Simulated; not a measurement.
## From Ir to Co

System: Ir (Fm-3m, 8 atoms in the cell).
Method of run 1: DFT r2SCAN, scalar-relativistic, plane waves, PAW, no spin polarisation.
System of run 2: Co (Fm-3m, 8 atoms in the cell).

On run 1: The structure derives from a Materials Project entry. On run 2: The structure derives from a Materials Project entry. It belongs to a series of runs on one base structure; here: 8 of 8 Ir sites taken by Co, cell and atoms relaxed. Text and figures count atoms from 1; the logs count them from 0 in places.

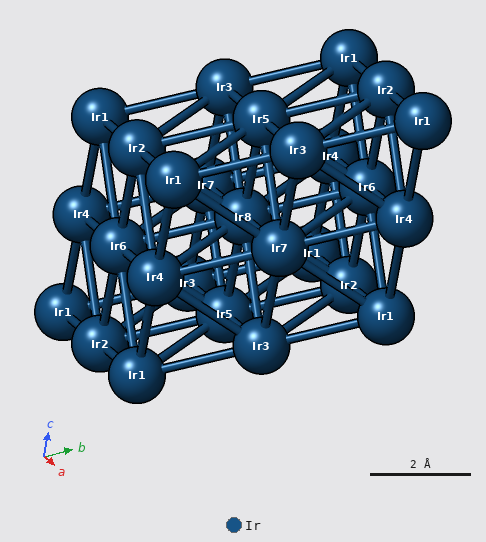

The structure as given in the input (ball-and-stick view of the cell of the calculation, seen slightly off an axis; atoms are numbered from 1 in the order of the input). An atom can appear more than once, as a periodic image. Near neighbours in the periodic cell (some may lie outside the picture): Ir has 12 Ir at 2.72 Å.

### The input, run 1
```yaml
crystal:
  lattice:
    - [-3.8441775576, 3.8441775576, 0.0]
    - [-3.8441775576, 0.0, 3.8441775576]
    - [0.0, 3.8441775576, 3.8441775576]
  atoms:
    - { symbol: Ir, position: [0.0, 0.0, 0.0] }
    - { symbol: Ir, position: [0.5, 0.0, 0.0] }
    - { symbol: Ir, position: [0.0, 0.5, 0.0] }
    - { symbol: Ir, position: [0.0, 0.0, 0.5] }
    - { symbol: Ir, position: [0.5, 0.5, 0.0] }
    - { symbol: Ir, position: [0.5, 0.0, 0.5] }
    - { symbol: Ir, position: [0.0, 0.5, 0.5] }
    - { symbol: Ir, position: [0.5, 0.5, 0.5] }
basis:
  ecutwfc: 500
kpoints:
  mp_grid: { grid: [8, 8, 8] }
hamiltonian:
  xc: r2scan
scf:
  occupations: { method: gaussian, width: 0.1 }
output:
  forces: true
  stress: true
  eigenvalues: true
relax:
  adjacent_minimum: "off"
  f_tol: 0.015
  max_steps: 60
  cell: { stress_tol: 0.15 }
```

Launched with:
```bash
dft run input.yaml --threads 1 --pin off --max-ram 2560MiB --backend cpu --events-out ev --progress --plain --runs-dir out
```

Hardware: 1 thread of Intel Xeon @ 2.50GHz (Skylake/Cascade Lake), 189 GiB of memory available, shared host.

### Output, shortened to warnings, some set-up lines, iterations and results (run 1)
```
Basis set: ecut = 500 eV, 2891 PW (Γ), exchange–correlation on 160×160×160 points (64 copies of the dense FFT grid, shifted against one another)
Symmetry: 384 space group operations
k-points: 29 of 512
Initial density: superposition of atomic densities (neutral atoms: chi_scale 0, normalization atom), corrected by the library's trained network
[...]
SCF iter   1: F=—  HF=-95589.518954 eV  |F-HF|=—  |Δ(HF+E_count)|=         —  Δρ=1.15e-2  dr2=7.01e-2  dr2_τ=3.02e-1  ethr=1.77e-3  ⟨swp⟩=5.4  Hψ=7858  notcnv=0  defer=26
SCF iter   2: F=—  HF=-95589.734485 eV  |F-HF|=—  |Δ(HF+E_count)|=   2.16e-1  Δρ=6.99e-3  dr2=2.58e-2  dr2_τ=3.19e-3  ethr=5.15e-5  ⟨swp⟩=2.0  Hψ=3772  notcnv=0  defer=56
SCF iter   3: F=—  HF=-95589.737247 eV  |F-HF|=—  |Δ(HF+E_count)|=   2.76e-3  Δρ=8.89e-4  dr2=4.81e-4  dr2_τ=2.23e-4  ethr=1.90e-5  ⟨swp⟩=2.0  Hψ=3257  notcnv=0  defer=56
SCF iter   4: F=—  HF=-95589.737311 eV  |F-HF|=—  |Δ(HF+E_count)|=   6.41e-5  Δρ=3.62e-4  dr2=1.12e-4  dr2_τ=1.12e-5  ethr=3.54e-7  ⟨swp⟩=2.5  Hψ=3950  notcnv=0  defer=56
SCF iter   5: F=—  HF=-95589.737359 eV  |F-HF|=—  |Δ(HF+E_count)|=   4.78e-5  Δρ=1.73e-4  dr2=2.79e-5  dr2_τ=1.23e-6  ethr=8.25e-8  ⟨swp⟩=2.0  Hψ=2864  notcnv=0  defer=56
[... 17 lines ...]
SCF iter   1: F=—  HF=-95589.737468 eV  |F-HF|=—  |Δ(HF+E_count)|=         —  Δρ=3.49e-6  dr2=2.25e-9  dr2_τ=2.19e-8  ethr=3.55e-8  ⟨swp⟩=4.2  Hψ=14325  notcnv=0
SCF iter   2: F=—  HF=-95589.737446 eV  |F-HF|=—  |Δ(HF+E_count)|=   2.16e-5  Δρ=2.01e-6  dr2=7.58e-10  dr2_τ=6.21e-10  ethr=1.65e-12  ⟨swp⟩=3.1  Hψ=5507  notcnv=0
SCF iter   3: F=-95589.737446 eV  HF=-95589.737446 eV  |F-HF|=4.37e-11  |Δ(HF+E_count)|=  9.17e-10  Δρ=2.67e-7  dr2=4.88e-11  dr2_τ=2.07e-11  ethr=1.00e-12  ⟨swp⟩=5.4  …
SCF 4 converged in 3 iterations: F = -95589.737446 eV  dr2 = 4.88e-11
relax step   4: F+E_penalty+E_count = -95589.73744621 eV  Δ(F+E_penalty+E_count) = -8.425e-5 eV  max|allowed force component| = 4.064e-29 eV/Å  Δτ_max = 0.0000 Å  P = -0.001 …
basis re-selected at this cell: Δ(F+E_penalty+E_count) = -8.425e-5 eV, ΔP = +0.000 GPa vs the last step (what re-selecting the basis moved, of the pressure what is left beyond the Pulay correction that the steps carried, after the strain that the cell walked since its last selection, with what the …
SCF converged after 3 iterations
Free energy (F): -95589.737446 eV
Harris-Foulkes:  -95589.737446 eV  (|F-HF|=4.37e-11)
Internal energy: -95589.685397 eV  (E = F + TS)
E sigma→0 (E₀):  -95589.711422 eV
Entropy (-TS):   -0.052049 eV (-6.506 meV/atom)
Fermi energy:    25.425624 eV
--- Per-component energies (eV) ---
  E_band       = -821.889609
  E_kinetic    = 4988.405539
  E_local      = -8574.200584  (includes V_loc(G=0)·N_el)
  E_nonlocal   = 591.680390
  E_hartree    = 3296.454124
  E_xc         = -2043.848688
  E_vxc        = -2668.709483  (∫ρ·V_xc dr)
  E_paw        = -73997.729124  (= ΣΔE_a)
  E_vpaw       = -1917.641375  (= ΣTr[D̂ρ^β])
  E_aug_tail   = -0.000135  (compensation charges beyond the density's cutoff)
  E_vtau       = 165.667654  (kinetic-family band-sum trace: ∫τ·v_τ [+ j·A + Jᵃ·Aᵃ] dr)
  E_ewald      = -19847.911772
  E_core_change = -2.535148  (= ΣΔE_core)
  E_smearing   = -0.052049  (= −TS)
  E_closure    = 0.000000  (closes the sum)
  Σ components = -95589.737446   (vs F -95589.737446, Δ=0.00e0)
--- Forces (eV/Å), atoms counted from 1 ---
  atom   1  Ir    -0.00000000    -0.00000000     0.00000000
  atom   2  Ir    -0.00000000    -0.00000000    -0.00000000
  atom   3  Ir    -0.00000000     0.00000000     0.00000000
  atom   4  Ir     0.00000000    -0.00000000     0.00000000
  atom   5  Ir    -0.00000000     0.00000000     0.00000000
  atom   6  Ir     0.00000000    -0.00000000     0.00000000
  atom   7  Ir    -0.00000000    -0.00000000    -0.00000000
  atom   8  Ir    -0.00000000     0.00000000    -0.00000000
  max |Σ_I F_I| component: 6.70e-29 eV/Å
--- Stress (GPa, compression-positive) ---
       -0.000598       0.000000      -0.000000
       -0.000000      -0.000598       0.000000
        0.000000      -0.000000      -0.000598
  P = ⅓ Tr σ = -0.0006 GPa (-0.006 kbar)
--- Relaxed structure (3 steps of the walk, 2 accepted, 1 SCFs on fresh bases) ---
[...]
```

The input of run 2 differs as follows (lines with − go, lines with + come):
```diff
-    - [-3.8441775576, 3.8441775576, 0.0]
-    - [-3.8441775576, 0.0, 3.8441775576]
-    - [0.0, 3.8441775576, 3.8441775576]
+    - [-3.5122177926, 3.5122177926, 0.0]
+    - [-3.5122177926, 0.0, 3.5122177926]
+    - [0.0, 3.5122177926, 3.5122177926]
-    - { symbol: Ir, position: [0.0, 0.0, 0.0] }
-    - { symbol: Ir, position: [0.5, 0.0, 0.0] }
-    - { symbol: Ir, position: [0.0, 0.5, 0.0] }
-    - { symbol: Ir, position: [0.0, 0.0, 0.5] }
-    - { symbol: Ir, position: [0.5, 0.5, 0.0] }
-    - { symbol: Ir, position: [0.5, 0.0, 0.5] }
-    - { symbol: Ir, position: [0.0, 0.5, 0.5] }
-    - { symbol: Ir, position: [0.5, 0.5, 0.5] }
+    - { symbol: Co, position: [0.0, 0.0, 0.0], spin: 2.14 }
+    - { symbol: Co, position: [0.5, 0.0, 0.0], spin: 2.14 }
+    - { symbol: Co, position: [0.0, 0.5, 0.0], spin: 2.14 }
+    - { symbol: Co, position: [0.0, 0.0, 0.5], spin: 2.14 }
+    - { symbol: Co, position: [0.5, 0.5, 0.0], spin: 2.14 }
+    - { symbol: Co, position: [0.5, 0.0, 0.5], spin: 2.14 }
+    - { symbol: Co, position: [0.0, 0.5, 0.5], spin: 2.14 }
+    - { symbol: Co, position: [0.5, 0.5, 0.5], spin: 2.14 }
+  populations: true
+magnetization:
+  spin_polarized: true
```

Predict how the results change.

The total energies belong to different systems, so their difference says nothing on which is more stable or more accurate. The volume per atom goes from 14.21 to 10.82 Å³. With spin allowed, the absolute moment of the cell comes to 16.55 μB. The SCF takes 39 iterations over all geometry steps against 19. On the same kind of shared host run 2 took about 2.5 times as long. The two runs start from different initial densities, which also moves the count.

### Output, shortened to warnings, some set-up lines, iterations and results (run 2)
```
Basis set: ecut = 500 eV, 2229 PW (Γ), exchange–correlation on 160×160×160 points (64 copies of the dense FFT grid, shifted against one another)
Symmetry: 384 space group operations
k-points: 29 of 512
Initial density: superposition of atomic densities (chi_scale 0.1, normalization cell)
[...]
SCF iter   1: F=—  HF=-41048.459305 eV  |F-HF|=—  |Δ(HF+E_count)|=         —  Δρ=9.83e-2 (↑2.26e-2 ↓9.83e-2)  dr2=7.28e0  dr2_τ=6.61e-2  dr2_m=1.26e0  M=15.976 μB ∫|m|=16.817 …
SCF iter   2: F=—  HF=-41047.246992 eV  |F-HF|=—  |Δ(HF+E_count)|=    1.21e0  Δρ=2.35e-2 (↑9.30e-3 ↓2.35e-2)  dr2=5.67e-1  dr2_τ=6.33e-2  dr2_m=7.69e-2  M=15.567 μB …
SCF iter   3: F=—  HF=-41049.388379 eV  |F-HF|=—  |Δ(HF+E_count)|=    2.14e0  Δρ=1.07e-2 (↑7.65e-3 ↓1.07e-2)  dr2=6.98e-2  dr2_τ=3.57e-3  dr2_m=4.99e-3  M=15.266 μB …
SCF iter   4: F=—  HF=-41050.433076 eV  |F-HF|=—  |Δ(HF+E_count)|=         —  Δρ=3.28e-2 (↑9.75e-3 ↓3.28e-2)  dr2=4.43e-1  dr2_τ=5.28e-3  dr2_m=2.51e-1  M=16.175 μB …
SCF iter   5: F=—  HF=-41052.443285 eV  |F-HF|=—  |Δ(HF+E_count)|=    2.01e0  Δρ=6.08e-2 (↑1.85e-2 ↓6.08e-2)  dr2=2.70e0  dr2_τ=1.05e-2  dr2_m=4.25e-1  M=14.836 μB …
[... 35 lines ...]
SCF iter   8: F=—  HF=-41052.471659 eV  |F-HF|=—  |Δ(HF+E_count)|=  4.37e-11  Δρ=1.39e-6 (↑1.05e-6 ↓1.39e-6)  dr2=2.59e-9  dr2_τ=1.04e-11  dr2_m=3.12e-11  M=14.602 μB …
SCF iter   9: F=—  HF=-41052.471659 eV  |F-HF|=—  |Δ(HF+E_count)|=  8.22e-10  Δρ=2.55e-7 (↑1.97e-7 ↓2.55e-7)  dr2=1.37e-10  dr2_τ=1.75e-12  dr2_m=9.64e-13  M=14.602 μB …
SCF iter  10: F=-41052.471659 eV  HF=-41052.471659 eV  |F-HF|=4.51e-10  |Δ(HF+E_count)|=  6.26e-10  Δρ=5.91e-7 (↑4.04e-7 ↓5.91e-7)  dr2=5.79e-10  dr2_τ=3.67e-12  …
SCF 3 converged in 10 iterations: F = -41052.471659 eV  dr2 = 5.79e-10
relax step   3: F+E_penalty+E_count = -41052.47165895 eV  Δ(F+E_penalty+E_count) = +6.720e-6 eV  max|allowed force component| = 1.363e-28 eV/Å  Δτ_max = 0.0000 Å  P = -0.120 …
basis re-selected at this cell: Δ(F+E_penalty+E_count) = +6.720e-6 eV, ΔP = -0.001 GPa vs the last step (what re-selecting the basis moved, of the pressure what is left beyond the Pulay correction that the steps carried, after the strain that the cell walked since its last selection, with what the …
SCF converged after 10 iterations
Stability not checked: this state was not tested for a lower state beside it, because the mixer in use, unlike msr1, does not test its closes by its own steps (another_mixer; see scf.mixing.algorithm and scf.lower_state_search)
Magnetization: 14.6018 μB (75.3009 up, 60.6991 down)
Absolute magnetization: 16.5496 μB (∫|ρ↑−ρ↓|, with the PAW one-centre terms)
Spin contamination: 0.4360 ħ² per cell (⟨S²⟩ above its minimum at these occupations)
Per-site moments (μB) at R_I (Å): [(1.9333452261268669, 1.024221659007565), (1.9333452261268669, 1.024221659007565), (1.9333452261268669, 1.024221659007565), (1.9333452261268669, 1.024221659007565), (1.9333452261268669, 1.024221659007565), (1.9333452261268669, 1.024221659007565), …
Free energy (F): -41052.471659 eV
Harris-Foulkes:  -41052.471659 eV  (|F-HF|=4.51e-10)
Internal energy: -41052.454508 eV  (E = F + TS)
E sigma→0 (E₀):  -41052.463084 eV
Entropy (-TS):   -0.017151 eV (-2.144 meV/atom)
Fermi energy:    19.109551 eV
--- Per-component energies (eV) ---
  E_band       = -2143.519942
  E_kinetic    = 3630.629226
  E_local      = -22646.094937  (includes V_loc(G=0)·N_el)
  E_nonlocal   = 3652.655302
  E_hartree    = 9500.598396
  E_xc         = -1261.105228
  E_vxc        = -1839.352300  (∫ρ·V_xc dr)
  E_paw        = -12192.213112  (= ΣΔE_a)
  E_vpaw       = -4060.217196  (= ΣTr[D̂ρ^β])
  E_aug_tail   = 0.000305  (compensation charges beyond the density's cutoff)
  E_vtau       = 117.667559  (kinetic-family band-sum trace: ∫τ·v_τ [+ j·A + Jᵃ·Aᵃ] dr)
  E_ewald      = -21734.562810
  E_core_change = -2.361650  (= ΣΔE_core)
  E_smearing   = -0.017151  (= −TS)
  E_closure    = 0.000000  (closes the sum)
  Σ components = -41052.471659   (vs F -41052.471659, Δ=0.00e0)
--- Forces (eV/Å), atoms counted from 1 ---
  atom   1  Co    -0.00000000    -0.00000000     0.00000000
  atom   2  Co     0.00000000     0.00000000    -0.00000000
[...]
```

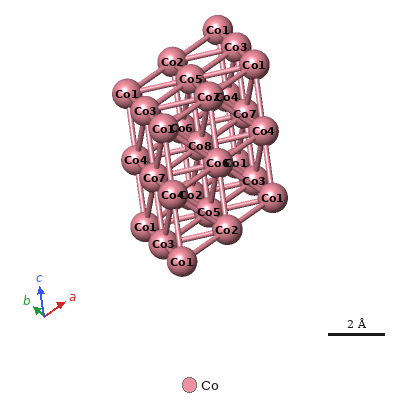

The input structure of run 2 (ball-and-stick view of the cell of the calculation, seen slightly off an axis; atoms are numbered from 1 in the order of the input). An atom can appear more than once, as a periodic image.

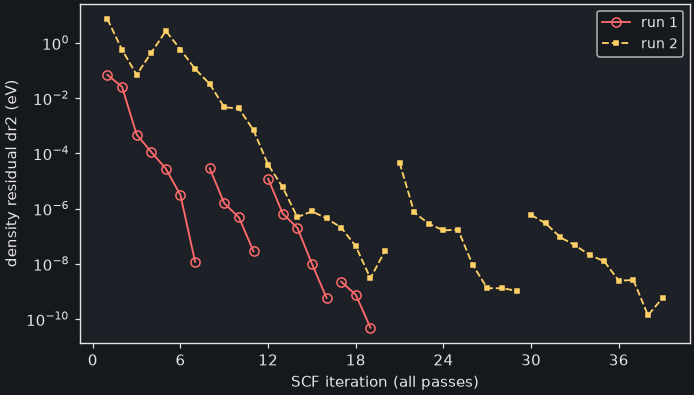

Convergence of the two runs: density residual dr2 against the SCF iteration. A break in a curve parts two SCF passes. Run 1 takes 19 iterations in all, and run 2 takes 39.

### The two runs side by side

| quantity | run 1 | run 2 |
| --- | --- | --- |
| outcome | converged | converged |
| free energy per atom (eV) | −11948.7172 | −5131.5590 |
| energy per atom, smearing taken to zero (eV) | −11948.7139 | −5131.5579 |
| gap on the mesh (eV) | 0.00 | 0.00 |
| pressure (GPa) | 0.00 | −0.12 |
| volume per atom (Å³) | 14.21 | 10.82 |
| largest force (eV/Å) | 0.000 | 0.000 |
| SCF iterations | 19 | 39 |
| irreducible k-points | 29 | 29 |
| net moment of the cell (μB) | – | 14.60 |
| absolute moment of the cell (μB) | – | 16.55 |
| wall time (shared host) | 3.1 min | 7.6 min |

For run 1: Spin–orbit coupling is left out, which matters for Ir. For run 2: The electronic state found may not be the lowest one.
